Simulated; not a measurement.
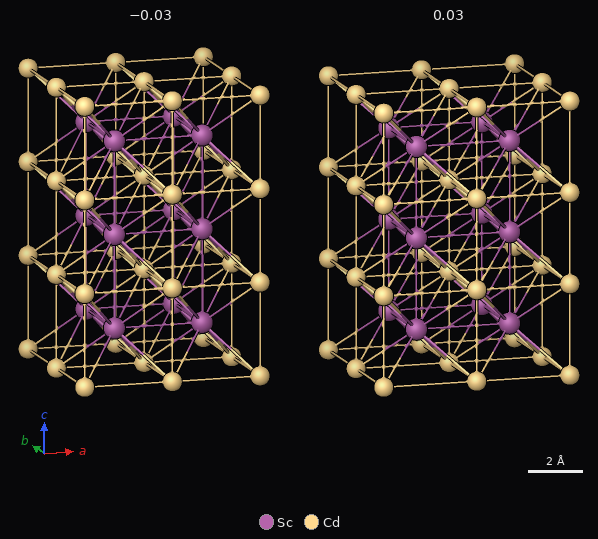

Solid ScCd (set up in Pm-3m), under uniaxial strain along a (b, c relaxed, atoms fixed by symmetry), with energies (extrapolated to zero smearing) counted from the relaxed crystal, which is the row at zero. The picture shows the first and the last member. Style: ball-and-stick. Shown: the cell of the calculation, repeated 2 × 2 × 3 with one cell outlined, slightly off an axis.

Computed with an electronic-structure code: DFT PBE, scalar-relativistic, plane waves, PAW. (plane-wave cutoff 420 eV; k-point mesh 12 × 12 × 12; occupations gaussian; smearing width 0.1 eV; no spin polarisation; force threshold 0.008 eV/Å)

```json
{"strain": "−0.03", "energy (meV/atom)": "2.64", "a (Å)": "3.437", "b (Å)": "3.585"}
{"strain": "−0.02", "energy (meV/atom)": "1.12", "a (Å)": "3.472", "b (Å)": "3.571"}
{"strain": "−0.01", "energy (meV/atom)": "0.27", "a (Å)": "3.508", "b (Å)": "3.557"}
{"strain": "0.0", "energy (meV/atom)": "0.00", "a (Å)": "3.543", "b (Å)": "3.543"}
{"strain": "0.01", "energy (meV/atom)": "0.28", "a (Å)": "3.578", "b (Å)": "3.528"}
{"strain": "0.02", "energy (meV/atom)": "?", "a (Å)": "?", "b (Å)": "?"}
{"strain": "0.03", "energy (meV/atom)": "2.32", "a (Å)": "3.649", "b (Å)": "3.500"}
```

Estimate the missing row from the others, and compare with the calculation.

A parabola through three neighbouring rows (0.0, 0.01, 0.03) gives, with Lagrange weights, (−0.3333)(0.00) + (1.0000)(0.28) + (0.3333)(2.32) = 1.05 meV/atom. The calculation gives 1.10 meV/atom (a = 3.614 Å, b = 3.514 Å). The estimate is 0.05 meV/atom too low. From the first member to the last: Sc–Sc 3.437 → 3.649 Å, Cd–Cd 3.437 → 3.649 Å, Cd–Cd 3.585 → 3.500 Å.

The whole series:

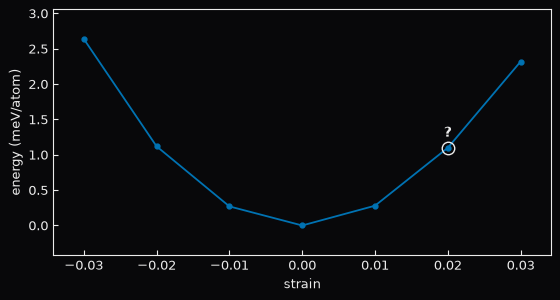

Wall-clock times with 2 atoms in the input, where recorded: PBE single point, 3.1 s; PBE cell relaxation (6 runs), 32 to 35 s each. They ran on one thread (processor not recorded). This isn't a like-for-like benchmark. The program was a development build.
